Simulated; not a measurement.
Molecular dynamics, with input and output: SnO2 (part 4 of 4)

SnO2 (18 atoms in the cell); DFT PBE, scalar-relativistic, plane waves, PAW, no spin polarisation; cutoff 420 eV, 2×2×2 k-mesh, Fermi–Dirac smearing of 0.0388 eV. The structure derives from a Materials Project entry. It belongs to a series of runs on one base structure; here: dynamics (NVT, Nosé–Hoover thermostat) at 450 K, volume × 1.01.

Geometry of the input (Å; fractional positions):
```
-4.0134  -4.0134  0.0000
-2.0067  -2.0067  5.1407
-8.0269  4.0134  0.0000
Sn 0.0833  0.5000  0.8333
Sn 0.7500  0.5000  0.5000
Sn 0.4167  0.5000  0.1667
Sn 0.6667  0.0000  0.6667
Sn 0.3333  0.0000  0.3333
Sn 0.0000  0.0000  0.0000
O  0.8701  0.5930  0.6667
O  0.5368  0.5930  0.3333
O  0.2035  0.5930  1.0000
O  0.8799  0.9070  0.8333
O  0.5465  0.9070  0.5000
O  0.2132  0.9070  0.1667
O  0.4632  0.4070  0.6667
O  0.1299  0.4070  0.3333
O  0.7965  0.4070  1.0000
O  0.2868  0.0930  0.8333
O  0.9535  0.0930  0.5000
O  0.6201  0.0930  0.1667
```

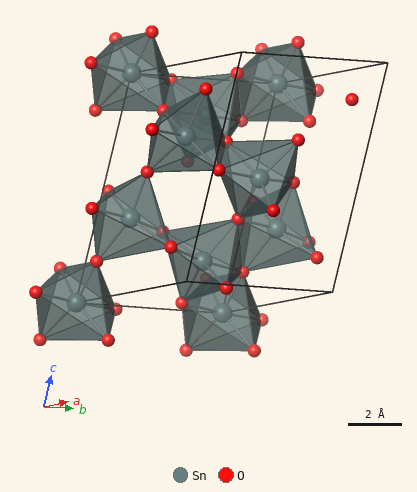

The geometry at step 45 of the log (polyhedral view of the cell of the calculation, seen at an oblique angle; polyhedra are completed across the faces of the cell).

### Trajectory as extended XYZ, continued
```
18
Lattice="-4.0134 -4.0134 0.0000 -2.0067 -2.0067 5.1407 -8.0269 4.0134 0.0000" Properties=species:S:1:pos:R:3:forces:R:3 step=35 time_fs=70.0 energy=-42952.30364 temperature=259.2 pressure_GPa=3.59
Sn   -7.9998    1.9914    2.6687   -0.4290   0.2633  -0.4125
Sn   -8.0334   -2.0025    2.5492    0.4203  -0.1466   0.8324
Sn   -4.0163   -2.0319    2.5066   -0.2259   0.3772  -0.4620
Sn   -7.9851    0.0439    0.0562   -0.0976  -0.3196  -0.7143
Sn   -4.0115    0.0249   -0.0617    0.5626  -0.0026   1.0188
Sn   -0.0681   -0.0362   -0.0205    0.3745   0.2273   0.8144
O   -10.0292   -2.2748    3.0642    0.2070   0.5283   0.6159
O    -5.9999   -1.9246    3.0312   -0.4316   0.1920  -0.2358
O   -10.0393    1.9427    3.0839    0.3914  -0.2243  -0.6817
O   -12.0459   -1.8254    4.7669    0.2378  -0.1811  -0.5112
O    -7.9934   -1.7772    4.6677   -0.5163  -0.1991  -0.4351
O    -4.0211   -2.1757    4.5743   -0.4796  -0.0774   0.5305
O    -8.1023   -0.0024    2.0947   -0.2256   0.1150   0.6884
O    -3.8079    0.0150    2.1126   -0.3054  -0.7154  -0.7573
O   -12.1968   -0.0290    2.0796    0.3941   0.3187  -0.0223
O    -7.8585    2.0098    0.5666   -0.2072   0.2493  -0.2902
O    -7.8672   -1.9641    0.5257   -0.1790  -0.4011  -0.8372
O    -4.3036   -2.0004    0.3698    0.5096  -0.0039   0.8592
18
Lattice="-4.0134 -4.0134 0.0000 -2.0067 -2.0067 5.1407 -8.0269 4.0134 0.0000" Properties=species:S:1:pos:R:3:forces:R:3 step=38 time_fs=76.0 energy=-42952.31535 temperature=275.8 pressure_GPa=3.01
Sn   -8.0127    1.9884    2.6758   -0.3800   0.6154  -0.5804
Sn   -8.0240   -2.0136    2.5571    0.2781   0.0500   0.2446
Sn   -4.0117   -2.0278    2.5005   -0.2451  -0.1116  -0.2971
Sn   -7.9819    0.0425    0.0540   -0.5229   0.2831  -0.4018
Sn   -4.0214    0.0263   -0.0541    0.9112  -0.1874   0.6246
Sn   -0.0588   -0.0419   -0.0259    0.0820   0.5664   0.7690
O   -10.0342   -2.2446    3.0615    0.2656   0.4140   0.6420
O    -5.9953   -1.9132    3.0329   -0.5458   0.1726  -0.1229
O   -10.0532    1.9925    3.0348    0.6080  -0.3117  -0.1216
O   -12.0798   -1.8262    4.7925    0.8984  -0.1525  -0.7990
O    -8.0075   -1.7767    4.6690   -0.1646  -0.2827  -0.4626
O    -3.9982   -2.1801    4.5772   -1.0624  -0.0050   0.3695
O    -8.1141    0.0091    2.1228   -0.1189  -0.1621   0.1397
O    -3.7977    0.0021    2.0613   -0.4041  -0.1159  -0.3481
O   -12.1981   -0.0378    2.1093    0.4061   0.4962  -0.2653
O    -7.8316    2.0484    0.5366   -0.2680  -0.9216   0.0830
O    -7.8771   -1.9500    0.4855   -0.1820  -0.5276  -0.0904
O    -4.3059   -2.0129    0.3888    0.4445   0.1805   0.6168
18
Lattice="-4.0134 -4.0134 0.0000 -2.0067 -2.0067 5.1407 -8.0269 4.0134 0.0000" Properties=species:S:1:pos:R:3:forces:R:3 step=40 time_fs=80.0 energy=-42952.26509 temperature=260.7 pressure_GPa=2.85
Sn   -8.0220    1.9873    2.6796   -0.1879   0.7961  -0.6893
Sn   -8.0171   -2.0211    2.5630    0.1229   0.1579  -0.1347
Sn   -4.0090   -2.0252    2.4958   -0.2901  -0.3659  -0.0557
Sn   -7.9805    0.0418    0.0517   -0.7424   0.5166  -0.1777
Sn   -4.0268    0.0269   -0.0479    0.9318  -0.2603   0.2179
Sn   -0.0522   -0.0448   -0.0283   -0.1861   0.7885   0.6911
O   -10.0345   -2.2190    3.0674    0.2167   0.3168   0.5240
O    -5.9987   -1.9033    3.0324   -0.4733   0.1299  -0.0466
O   -10.0555    2.0227    2.9993    0.5542  -0.3518   0.3008
O   -12.0929   -1.8287    4.8005    1.1473  -0.1143  -0.8948
O    -8.0196   -1.7797    4.6643    0.1624  -0.3433  -0.3805
O    -3.9948   -2.1832    4.5839   -1.0855   0.0481   0.1683
O    -8.1236    0.0153    2.1443   -0.0394  -0.3414  -0.2429
O    -3.7956   -0.0089    2.0217   -0.4333   0.2914   0.1167
O   -12.1941   -0.0380    2.1266    0.4108   0.4766  -0.4021
O    -7.8165    2.0651    0.5168   -0.3025  -1.4359   0.3301
O    -7.8861   -1.9466    0.4561   -0.1761  -0.5091   0.3656
O    -4.3020   -2.0194    0.4096    0.3704   0.2001   0.3100
18
Lattice="-4.0134 -4.0134 0.0000 -2.0067 -2.0067 5.1407 -8.0269 4.0134 0.0000" Properties=species:S:1:pos:R:3:forces:R:3 step=42 time_fs=84.0 energy=-42952.19456 temperature=235.7 pressure_GPa=2.87
Sn   -8.0318    1.9872    2.6827    0.1439   0.8739  -0.8020
Sn   -8.0099   -2.0284    2.5688   -0.0845   0.2674  -0.4661
Sn   -4.0067   -2.0229    2.4910   -0.3571  -0.5011   0.2726
Sn   -7.9800    0.0418    0.0492   -0.8679   0.5548   0.0278
Sn   -4.0310    0.0273   -0.0414    0.8183  -0.2697  -0.2969
Sn   -0.0459   -0.0468   -0.0298   -0.4257   0.8829   0.6410
O   -10.0327   -2.1899    3.0785    0.1047   0.2101   0.3116
O    -6.0067   -1.8920    3.0314   -0.2702   0.0699   0.0038
O   -10.0526    2.0499    2.9661    0.3420  -0.3736   0.6895
O   -12.0952   -1.8323    4.8000    1.1381  -0.0804  -0.8917
O    -8.0303   -1.7861    4.6559    0.4718  -0.4040  -0.2237
O    -4.0016   -2.1860    4.5923   -0.8153   0.0945  -0.0462
O    -8.1338    0.0183    2.1638    0.0328  -0.4507  -0.5510
O    -3.7976   -0.0174    1.9828   -0.4220   0.5750   0.7255
O   -12.1861   -0.0337    2.1402    0.4109   0.3442  -0.5315
O    -7.8041    2.0684    0.4998   -0.3457  -1.5316   0.5200
O    -7.8968   -1.9480    0.4297   -0.1595  -0.3975   0.7079
O    -4.2943   -2.0241    0.4336    0.2854   0.1359  -0.0905
18
Lattice="-4.0134 -4.0134 0.0000 -2.0067 -2.0067 5.1407 -8.0269 4.0134 0.0000" Properties=species:S:1:pos:R:3:forces:R:3 step=45 time_fs=90.0 energy=-42952.08441 temperature=194.7 pressure_GPa=3.19
Sn   -8.0460    1.9892    2.6853    0.8177   0.7469  -1.0067
Sn   -7.9994   -2.0390    2.5763   -0.4710   0.4458  -0.8593
Sn   -4.0040   -2.0208    2.4845   -0.4860  -0.4526   0.8287
Sn   -7.9815    0.0431    0.0455   -0.8267   0.2444   0.2698
Sn   -4.0354    0.0272   -0.0323    0.5141  -0.1834  -1.0970
Sn   -0.0372   -0.0478   -0.0306   -0.5816   0.6952   0.6429
O   -10.0285   -2.1420    3.1002   -0.0972   0.0447  -0.1200
O    -6.0227   -1.8737    3.0300    0.2123  -0.0314   0.0130
O   -10.0429    2.0845    2.9289   -0.1432  -0.3726   1.1248
O   -12.0790   -1.8392    4.7833    0.6139  -0.0577  -0.6845
O    -8.0375   -1.8034    4.6397    0.7276  -0.4858   0.1109
O    -4.0254   -2.1884    4.6038   -0.0686   0.1262  -0.3041
O    -8.1484    0.0147    2.1831    0.1123  -0.4076  -0.8030
O    -3.8083   -0.0196    1.9386   -0.3478   0.6497   1.6724
O   -12.1664   -0.0215    2.1509    0.3896   0.0031  -0.6981
O    -7.7918    2.0468    0.4837   -0.4220  -0.8448   0.6673
O    -7.9161   -1.9569    0.4029   -0.1134  -0.1039   0.9810
O    -4.2778   -2.0292    0.4672    0.1699  -0.0164  -0.7379
18
Lattice="-4.0134 -4.0134 0.0000 -2.0067 -2.0067 5.1407 -8.0269 4.0134 0.0000" Properties=species:S:1:pos:R:3:forces:R:3 step=47 time_fs=94.0 energy=-42952.02851 temperature=174.6 pressure_GPa=3.53
Sn   -8.0545    1.9918    2.6855    1.2638   0.5277  -1.1783
Sn   -7.9929   -2.0455    2.5801   -0.7353   0.5807  -1.0350
Sn   -4.0029   -2.0200    2.4813   -0.5854  -0.2992   1.1381
Sn   -7.9838    0.0445    0.0434   -0.6539  -0.1470   0.3635
Sn   -4.0376    0.0268   -0.0278    0.3391  -0.1001  -1.4129
Sn   -0.0323   -0.0472   -0.0301   -0.5506   0.4413   0.6511
O   -10.0265   -2.1087    3.1141   -0.1808  -0.0596  -0.4112
O    -6.0318   -1.8616    3.0292    0.5499  -0.0910  -0.0208
O   -10.0373    2.1035    2.9168   -0.4335  -0.3582   1.2876
O   -12.0598   -1.8446    4.7634    0.0482  -0.0570  -0.4264
O    -8.0339   -1.8210    4.6295    0.6835  -0.5219   0.3470
O    -4.0435   -2.1885    4.6082    0.4539   0.1154  -0.3918
O    -8.1571    0.0073    2.1867    0.1435  -0.2473  -0.8254
O    -3.8199   -0.0133    1.9276   -0.2944   0.4684   2.0191
O   -12.1482   -0.0127    2.1499    0.3519  -0.2396  -0.7631
O    -7.7884    2.0209    0.4807   -0.4517  -0.0513   0.6990
O    -7.9306   -1.9646    0.3963   -0.0715   0.0973   1.0177
O    -4.2643   -2.0326    0.4820    0.1233  -0.0586  -1.0580
18
Lattice="-4.0134 -4.0134 0.0000 -2.0067 -2.0067 5.1407 -8.0269 4.0134 0.0000" Properties=species:S:1:pos:R:3:forces:R:3 step=49 time_fs=98.0 energy=-42952.02382 temperature=177.4 pressure_GPa=3.87
Sn   -8.0615    1.9952    2.6841    1.5873   0.2654  -1.3701
Sn   -7.9873   -2.0512    2.5826   -0.9490   0.7424  -1.1098
Sn   -4.0026   -2.0197    2.4796   -0.6829  -0.1222   1.3065
Sn   -7.9870    0.0456    0.0418   -0.4173  -0.5779   0.3828
Sn   -4.0393    0.0263   -0.0250    0.2918  -0.0298  -1.3893
Sn   -0.0280   -0.0461   -0.0287   -0.4703   0.1941   0.6199
O   -10.0262   -2.0756    3.1242   -0.1813  -0.1514  -0.6283
O    -6.0356   -1.8501    3.0282    0.7863  -0.1358  -0.0724
O   -10.0358    2.1193    2.9170   -0.5782  -0.3443   1.3348
O   -12.0398   -1.8507    4.7392   -0.5177  -0.0598  -0.1046
O    -8.0237   -1.8438    4.6226    0.4604  -0.5278   0.5305
O    -4.0575   -2.1875    4.6090    0.8381   0.0857  -0.3866
O    -8.1646   -0.0027    2.1824    0.1607  -0.0283  -0.7433
O    -3.8345   -0.0025    1.9358   -0.2596   0.1472   1.9195
O   -12.1264   -0.0060    2.1415    0.2914  -0.4153  -0.7634
O    -7.7894    1.9941    0.4844   -0.4457   0.7308   0.6892
O    -7.9459   -1.9715    0.3995   -0.0253   0.2280   0.9534
O    -4.2494   -2.0366    0.4868    0.1114  -0.0010  -1.1689
18
Lattice="-4.0134 -4.0134 0.0000 -2.0067 -2.0067 5.1407 -8.0269 4.0134 0.0000" Properties=species:S:1:pos:R:3:forces:R:3 step=52 time_fs=104.0 energy=-42952.15528 temperature=245.1 pressure_GPa=4.27
Sn   -8.0681    2.0008    2.6786    1.6949  -0.0744  -1.6263
Sn   -7.9811   -2.0582    2.5837   -1.0830   1.0544  -0.9760
Sn   -4.0039   -2.0194    2.4801   -0.7557   0.0466   1.2140
Sn   -7.9929    0.0459    0.0401   -0.0959  -0.9906   0.2607
Sn   -4.0411    0.0255   -0.0240    0.5567   0.0254  -0.8271
Sn   -0.0225   -0.0439   -0.0250   -0.3577  -0.0540   0.4672
O   -10.0288   -2.0280    3.1280   -0.0350  -0.2591  -0.6910
O    -6.0272   -1.8352    3.0251    0.7610  -0.1756  -0.1360
O   -10.0437    2.1370    2.9412   -0.4199  -0.3380   1.1592
O   -12.0199   -1.8610    4.7013   -1.0433  -0.0685   0.4030
O    -8.0009   -1.8881    4.6218   -0.1051  -0.4562   0.5958
O    -4.0632   -2.1846    4.6035    0.9687   0.0310  -0.1906
O    -8.1730   -0.0176    2.1629    0.1763   0.2942  -0.4596
O    -3.8614    0.0155    1.9814   -0.2242  -0.4496   1.0344
O   -12.0881   -0.0035    2.1152    0.1605  -0.4233  -0.5893
O    -7.7988    1.9680    0.5024   -0.3840   1.3825   0.5439
O    -7.9697   -1.9780    0.4211    0.0416   0.2102   0.6873
O    -4.2246   -2.0422    0.4735    0.1440   0.2448  -0.8696
18
Lattice="-4.0134 -4.0134 0.0000 -2.0067 -2.0067 5.1407 -8.0269 4.0134 0.0000" Properties=species:S:1:pos:R:3:forces:R:3 step=54 time_fs=108.0 energy=-42952.28965 temperature=312.7 pressure_GPa=4.44
Sn   -8.0699    2.0046    2.6722    1.5206  -0.2074  -1.6900
Sn   -7.9786   -2.0612    2.5829   -1.0368   1.2650  -0.7276
Sn   -4.0059   -2.0192    2.4825   -0.6849   0.0431   0.9654
Sn   -7.9971    0.0445    0.0395    0.0142  -0.9568   0.0978
Sn   -4.0415    0.0249   -0.0248    0.9046   0.0216  -0.3606
Sn   -0.0195   -0.0425   -0.0218   -0.3174  -0.1147   0.3097
O   -10.0311   -1.9987    3.1222    0.1000  -0.3127  -0.5348
O    -6.0121   -1.8272    3.0215    0.4460  -0.1912  -0.1310
O   -10.0545    2.1449    2.9720   -0.1114  -0.3421   0.8509
O   -12.0184   -1.8689    4.6798   -1.0396  -0.0817   0.6736
O    -7.9860   -1.9237    4.6284   -0.5116  -0.3520   0.4752
O    -4.0555   -2.1821    4.5972    0.7369   0.0007   0.0390
O    -8.1765   -0.0246    2.1437    0.1897   0.4437  -0.1913
O    -3.8825    0.0231    2.0262   -0.1844  -0.7720   0.2785
O   -12.0600   -0.0069    2.0899    0.0534  -0.2254  -0.3238
O    -7.8100    1.9662    0.5214   -0.3316   1.2814   0.3095
O    -7.9854   -1.9797    0.4445    0.0774   0.0656   0.4073
O    -4.2061   -2.0433    0.4534    0.1749   0.4347  -0.4479
```

The PBE dynamics run behind this (18 atoms in its input) took 1.8 min (wall time) on 4 threads of Arm Neoverse V1, with a peak memory of 0.75 GiB. Launch command: `dft run input.yaml --threads 4 --pin off --max-ram 5120MiB --backend cpu --events-out ev --progress --plain --runs-dir out`. The host was shared with other jobs. The program was a development build.
